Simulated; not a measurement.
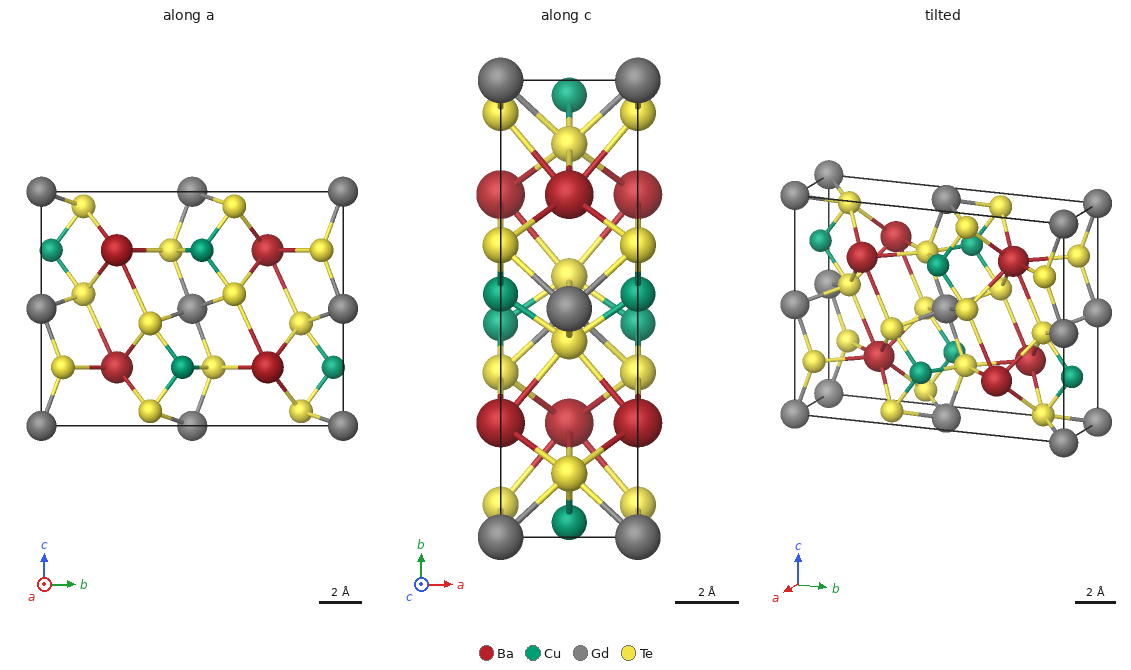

View along the a axis, along the c axis and slightly off an axis, drawn as a ball-and-stick model. The lines enclose the conventional unit cell; boundary atoms appear with their images.

The bonds drawn are Ba–Te up to 4.36 Å, Cu–Te up to 3.33 Å, Gd–Te up to 3.88 Å (cut-off distances).

### Which compound is drawn?

BaGdCuTe3. The cell holds 4 Ba, 4 Gd, 4 Cu, 12 Te, counting shared atoms by their share.

### What are the crystal system and the lattice centring?

Base-centred orthorhombic.

### Which atoms are bonded to Gd?

Each Gd has six Te in an octahedral arrangement at about 3.0 to 3.1 Å.

### In how many dimensions do the bonds extend?

With all bonds counted the structure is a three-dimensional framework. Leaving out the bonds to Ba, what remains is GdCuTe3 layers parallel to (010).

The structure was taken from a structure based on an entry of the Materials Project, with elements exchanged, so it need not be a known form of the compound. Earlier steps of the study, as a rule a relaxation of our own, may have changed the cell and positions, so they can lie some per cent off the listed ones. It went into a calculation with the program.

Time and hardware: a run of the PBEsol+U single point behind this (36 atoms in its input) took 2.7 min (wall time) on 8 threads of Arm Neoverse V2, with a peak memory of 11 GiB. The command was `dft run input.yaml --threads 8 --pin off --max-ram 14336MiB --backend cpu --events-out ev --progress --plain --runs-dir out`. The host was shared with other jobs. The program was a development build.
